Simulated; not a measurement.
Single-point calculation of AlN

System: AlN (2 atoms in the cell).
Method: DFT PBE+D3(BJ), scalar-relativistic, plane waves, PAW, no spin polarisation.

The structure was made by swapping elements on the sites of another compound; it need not be a known phase. It belongs to a series of runs on one base structure; here: B -> Al on all its sites.

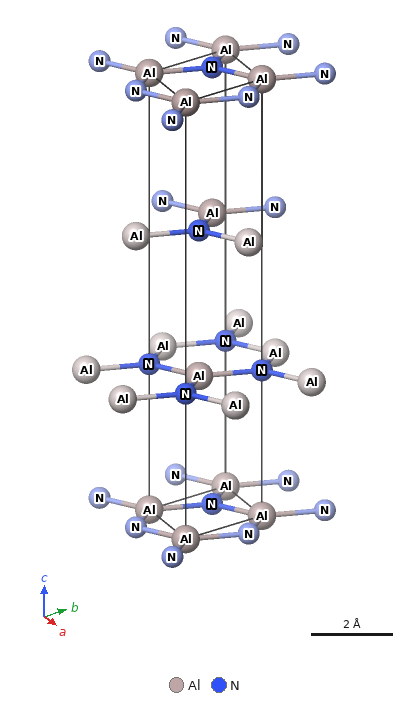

**Figure 1.** The structure as given in the input (ball-and-stick view of the cell 3 times as large as that of the calculation, set on its symmetry axes, seen slightly off an axis; neighbours outside the cell are drawn fainter). Near neighbours in the crystal (not all of them lie inside the picture): Al has 3 N at 1.65 Å; N has 3 Al at 1.65 Å.

**Summary**

| quantity | value |
| --- | --- |
| outcome | converged |
| space group (tolerance 0.01 Å) | R3m (160) |
| electrons treated | 8 |
| free energy | −922.6599 eV |
| Fermi energy | 5.065 eV |
| gap on the k-point mesh | 2.72 eV |
| pressure | 46.65 GPa |
| largest force (length of the vector) | 0.049 eV/Å |
| hardware | 1 thread of Intel Xeon (Granite Rapids), 128 GiB of memory available, shared host |
| wall time | 0.54 s |
| peak memory | 0.31 GiB |

**Input**
```yaml
crystal:
  lattice:
    - [1.4309353038, 0.8261508828, 3.7626108303]
    - [-1.4309353038, 0.8261508828, 3.7626108303]
    - [0.0, -1.6523017657, 3.7626108303]
  atoms:
    - { symbol: Al, position: [0.9996975442, 0.9996975442, 0.9996975442] }
    - { symbol: "N", position: [0.3327354558, 0.3327354558, 0.3327354558] }
basis:
  ecutwfc: 420
kpoints:
  mp_grid: { grid: [6, 6, 6] }
hamiltonian:
  xc: pbe
  dispersion: d3bj
scf:
  occupations: { method: gaussian, width: 0.1 }
output:
  forces: true
  stress: true
  eigenvalues: true
```

Launch command:
```bash
dft run input.yaml --threads 1 --pin off --max-ram 2560MiB --backend cpu --events-out ev --progress --plain --runs-dir out
```

**Log**
```
basis.fft_grid_basis auto: the FFT boxes are laid along the combinations [[1, 0, -1], [0, 1, -1], [0, 0, 1]] of the cell's own vectors, 2.862, 2.862 and 4.109 Å long. The dense box has 20×20×30 points. Along the cell's own vectors, as sized, it would have 30×30×30, 2.25 times as many. Of the 6 symmetry operations that the crystal satisfies within crystal.symmetry.tolerance (time reversal apart; of a slab, those that keep its plane) the dense box along the cell's own vectors carries 6, and the one as laid loses 4 of those. basis.fft_grid_basis: typed keeps the cell's own vectors: state it where this run's energies or levels are differenced outside the engine with another run's, or held beside a run that keeps those vectors.
Engine: dft, x86_64-unknown-linux-gnu
Pseudopotentials: kind: paw
Pseudopotential: Al, paw, valence charge 3, recommended cutoff 420 eV (normal), Al.paw
Pseudopotential: N, paw, valence charge 5, recommended cutoff 420 eV (normal), N.paw
Functional definition: PBE
  parameter kappa = 0.804
  parameter beta = 0.06672455060314922
  exchange = pbe_x(kappa = kappa, mu = beta*pi^2/3)
  correlation = pbe_c(beta = beta)
Crystal: 2 atoms, lattice volume = 26.688 Å³
Basis set: ecut = 420 eV, 523 PW (Γ), FFT grids on a1−a3, a2−a3, a3, exchange–correlation on 40×40×60 points (8 copies of the dense FFT grid, shifted against one another)
Bands: 8, of which v1, the nominal top of the filled ones, is band 4 counted from 1 (3 counted from 0)
Symmetry: 6 space group operations
Space group: R3m (ITA 160), of the structure as read, at distance tolerance 3.0e-5 Å
k-points: 32 of 216 (time reversal used)
Non-local potential: Al, projectors of the file, l = 0: 2, l = 1: 2, l = 2: 1
Non-local potential: N, projectors of the file, l = 0: 2, l = 1: 2, l = 2: 1
PAW form: soft (Blöchl's): semilocal exchange-correlation on the pseudo side does not see the compensation charge
PAW one-centre angular grid: Al, 110 points (default); XC on 64 Gauss nodes
PAW one-centre angular grid: N, 110 points (default); XC on 64 Gauss nodes
Initial density: superposition of atomic densities (neutral atoms: chi_scale 0, normalization atom), corrected by the library's trained network
Initial wavefunctions: pseudopotential atomic-orbital guess
Functional: x = pbe(κ = 0.804, μ = 0.2195149727645171), c = pbe(β = 0.06672455060314922)
SCF iter   1: F=—  HF=-922.658344 eV  |F-HF|=—  |Δ(HF+E_count)|=         —  Δρ=3.41e-3  dr2=2.38e-3  ethr=1.77e-3  ⟨swp⟩=5.5  Hψ=2032  notcnv=0
preconditioner: auto → none  [insulator: Δε(μ)=2.717 eV  Ē_g=14.850 eV  σ=0.100 eV  W_gap=1.00  n_scr=2 (ndim 8)  ℏωp=20.3 eV  f_vac=0.000  D(μ)=0.00/eV (n_scr^D=0)  ε∞_Penn≈2.9]
SCF iter   2: F=—  HF=-922.659361 eV  |F-HF|=—  |Δ(HF+E_count)|=   1.02e-3  Δρ=1.65e-3  dr2=4.97e-4  ethr=2.98e-5  ⟨swp⟩=1.6  Hψ=560  notcnv=0
SCF iter   3: F=—  HF=-922.659886 eV  |F-HF|=—  |Δ(HF+E_count)|=   5.25e-4  Δρ=8.73e-4  dr2=1.87e-4  ethr=6.21e-6  ⟨swp⟩=2.0  Hψ=354  notcnv=0
SCF iter   4: F=—  HF=-922.659894 eV  |F-HF|=—  |Δ(HF+E_count)|=   8.31e-6  Δρ=9.17e-5  dr2=1.58e-6  ethr=2.34e-6  ⟨swp⟩=2.6  Hψ=369  notcnv=0
SCF iter   5: F=—  HF=-922.659937 eV  |F-HF|=—  |Δ(HF+E_count)|=   4.32e-5  Δρ=1.77e-5  dr2=7.51e-8  ethr=1.97e-8  ⟨swp⟩=2.1  Hψ=361  notcnv=0
SCF iter   6: F=-922.659937 eV  HF=-922.659937 eV  |F-HF|=1.14e-9  |Δ(HF+E_count)|=   1.27e-8  Δρ=6.05e-6  dr2=4.26e-9  ethr=9.39e-10  ⟨swp⟩=2.5  Hψ=936  notcnv=0
SCF 1 converged in 6 iterations: F = -922.659937 eV  dr2 = 4.26e-9
  greatest PAW one-centre occupation: 0.814 electrons in one spin orbital (limit 2), on the N atom at site 1 (counted from 0), in its partial waves of l = 0
```

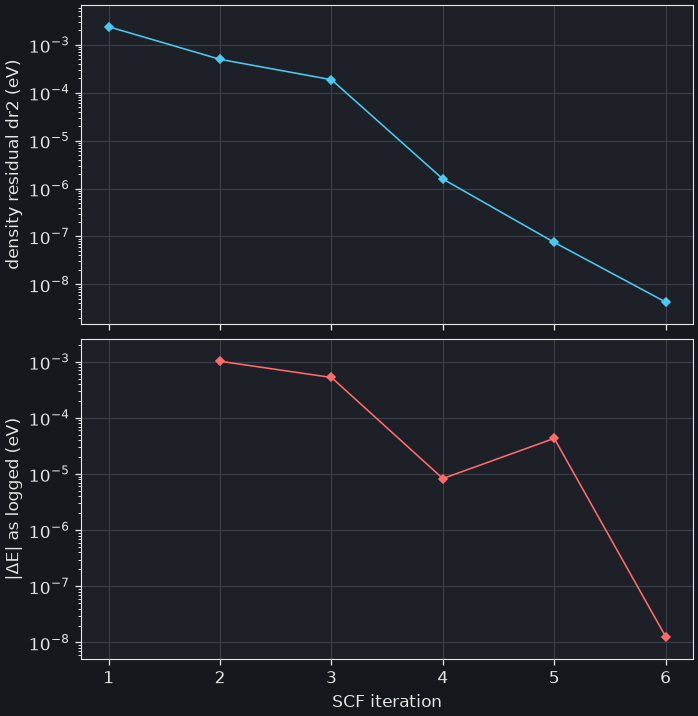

**Figure 2.** Convergence of the self-consistent field: density residual dr2 and size of the energy change against the SCF iteration. The residual falls at every step.

```
SCF converged after 6 iterations
Free energy (F): -922.659937 eV
Harris-Foulkes:  -922.659937 eV  (|F-HF|=1.14e-9)
Internal energy: -922.659937 eV  (E = F + TS)
E sigma→0 (E₀):  -922.659937 eV
Fermi energy:    5.064751 eV
--- Per-component energies (eV) ---
  E_band       = -8.239908
  E_kinetic    = 166.768022
  E_local      = -354.734435  (includes V_loc(G=0)·N_el)
  E_nonlocal   = 59.437625
  E_hartree    = 127.520146
  E_xc         = -103.130842
  E_vxc        = -109.372378  (∫ρ·V_xc dr)
  E_paw        = -597.263223  (= ΣΔE_a)
  E_vpaw       = -25.378580  (= ΣTr[D̂ρ^β])
  E_aug_tail   = 0.000104  (compensation charges beyond the density's cutoff)
  E_ewald      = -220.847924
  E_disp       = -0.409410  (pairwise vdW)
  E_smearing   = -0.000000  (= −TS)
  E_closure    = 0.000000  (closes the sum)
  Σ components = -922.659937   (vs F -922.659937, Δ=0.00e0)
--- Forces (eV/Å), atoms counted from 1 ---
  atom   1  Al     0.00000000    -0.00000000     0.04866450
  atom   2  N     -0.00000000     0.00000000    -0.04864685
  max |Σ_I F_I| component: 1.76e-5 eV/Å
--- Stress (GPa, compression-positive) ---
       71.807856      -0.000000       0.000000
       -0.000000      71.807856       0.000000
       -0.000000       0.000000      -3.655947
  P = ⅓ Tr σ = 46.6533 GPa (466.533 kbar)
--- Band table (eV; the first three rows and the last of 32) ---
  k-point 0: bands = ["-10.7091", "1.9864", "3.4064", "3.4064", "6.4203", "15.9480", "16.7302", "18.8027"]
  k-point 1: bands = ["-10.3053", "1.9896", "2.3047", "3.2200", "7.4501", "15.2754", "15.9411", "18.5093"]
  k-point 2: bands = ["-9.3198", "-0.2601", "2.8802", "3.0363", "9.3366", "12.8565", "14.2418", "18.5681"]
  k-point 31: bands = ["-10.5334", "0.0385", "3.3912", "3.3912", "11.3981", "11.8716", "18.5520", "18.5520"]
```

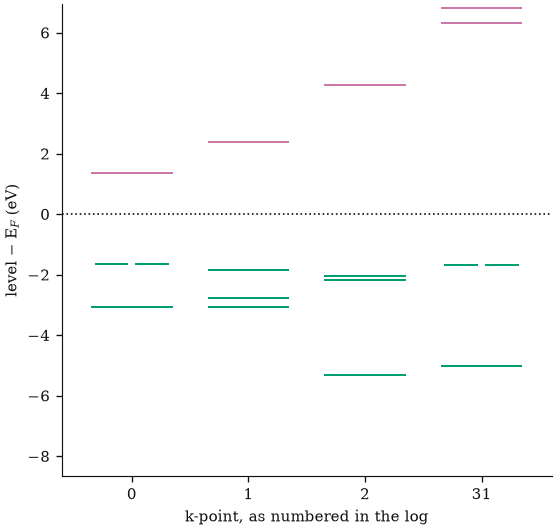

**Figure 3.** Kohn–Sham levels near the Fermi level (dotted) at the few k-points that the log prints; levels within 0.02 eV of each other stand side by side. Among these points the highest filled and lowest empty levels are 3.01 eV apart; the gap on the full mesh, 2.72 eV, has an edge at a point that isn't printed.
